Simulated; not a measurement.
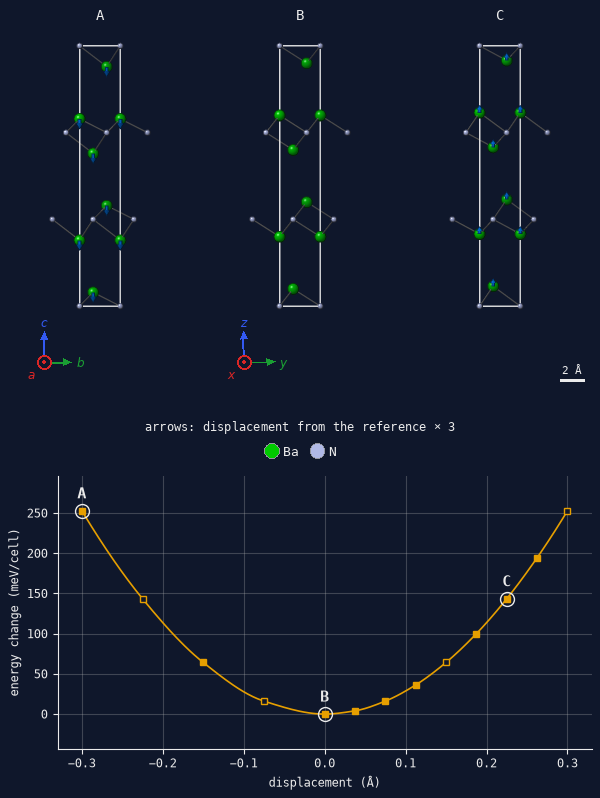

A crystal of Ba₂N (R-3m): the whole Ba sublattice is shifted rigidly, along Cartesian [0 0 1], all else fixed. The lettered frames are marked on the plot. Hollow markers are points alike by symmetry, not computed again. The picture is a ball-and-stick view of the conventional cell (3 times the calculation's cell), seen along the a axis. Blue arrows: displacements from the reference. Lengths and directions refer to the drawn axes.

All numbers below come from an electronic-structure code, DFT r2SCAN, scalar-relativistic, plane waves, PAW. Set-up: plane-wave cutoff 500 eV; k-point mesh 12 × 12 × 12; occupations gaussian; smearing width 0.15 eV; no spin polarisation. Energies (free energies at the smearing named) are counted from the cell as listed in its source, which wasn't relaxed.

Q: Read off the main features of the energy profile.

A: The lowest computed point lies at the displacement 0.00 Å (0.0 meV/cell). A fit over the points gives a curvature at zero of about 5.7 eV/Å² per cell. The well is symmetric. At the highest point the shortest interatomic distance is 2.58 Å, against 2.73 Å in the reference. The distortion takes the space group from R-3m to R3m.

Cost: 8 of the runs behind this (r2SCAN single point; inputs of 3 atoms) took 85 s to 2.2 min of wall time each (median 88 s), on one thread of Arm Neoverse V1. Launch command: `dft run input.yaml --threads 1 --pin off --max-ram 2560MiB --backend cpu --events-out ev --progress --plain --runs-dir out`. The hosts were shared, and the program was a development build.
